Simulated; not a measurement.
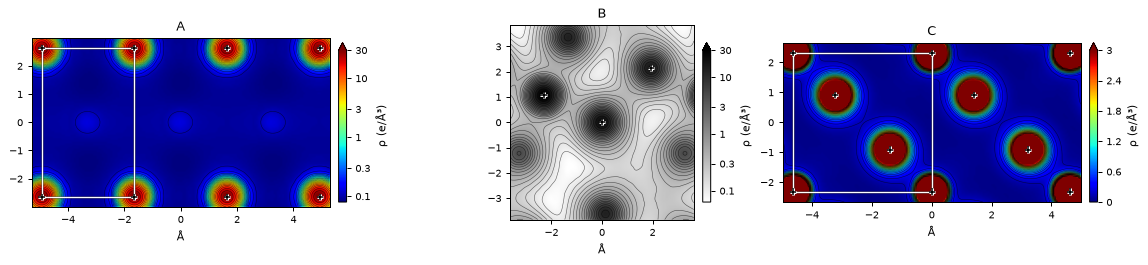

The valence electron density of 3 systems, each on a plane through atoms (crosses mark nuclei in the plane).

Level of theory: DFT PBEsol, scalar-relativistic, plane waves, PAW.

System 1: Mg, the (100) plane of the conventional cell. Space group P6₃/mmc; changed on purpose from its base cell (volume × 1.10, shape and atoms relaxed); computed pressure about −3 GPa in this cell.

System 2: MgF2, the (001) plane of the conventional cell. Space group P4₂/mnm.

```
CELL_PARAMETERS angstrom
4.62500 0.00000 0.00000
0.00000 4.62500 0.00000
0.00000 0.00000 3.05200
ATOMIC_POSITIONS crystal
Mg 0.00000 0.00000 0.00000
Mg 0.50000 0.50000 0.50000
F 0.30305 0.30305 0.00000
F 0.19695 0.80305 0.50000
F 0.69695 0.69695 0.00000
F 0.80305 0.19695 0.50000
```

System 3: FeSb2, the (111) plane of the conventional cell. Space group Pnnm; computed without spin polarisation.

```
CELL_PARAMETERS angstrom
5.77296 0.00000 0.00000
0.00000 6.42969 0.00000
0.00000 0.00000 3.11787
ATOMIC_POSITIONS crystal
Fe 0.00000 0.00000 0.00000
Fe 0.50000 0.50000 0.50000
Sb 0.19086 0.64653 0.00000
Sb 0.80914 0.35347 0.00000
Sb 0.69086 0.85347 0.50000
Sb 0.30914 0.14653 0.50000
```

Match each panel to its system.

Answer. Panel A is system 1, Mg: the plane holds Mg. Panel B is system 3, FeSb2: the plane holds Fe and Sb. Fe–Sb (2.55 Å): ρ at the midpoint is about 0.43 e/Å³. Panel C is system 2, MgF2: the plane holds Mg and F. Mg–F (1.98 Å): ρ is about 0.36 e/Å³ halfway.

Wall times: PBEsol relaxation (6 atoms), 9.8 s on one thread of Arm Neoverse V2; PBEsol fixed-volume relaxation (2 atoms), 10 s on one thread of Arm Neoverse V2; PBEsol single point (6 atoms), 61 s on 2 threads of Intel Xeon 6975P-C (Granite Rapids). This isn't a like-for-like benchmark. The hosts were shared, so the times are rough. The program was a development build.
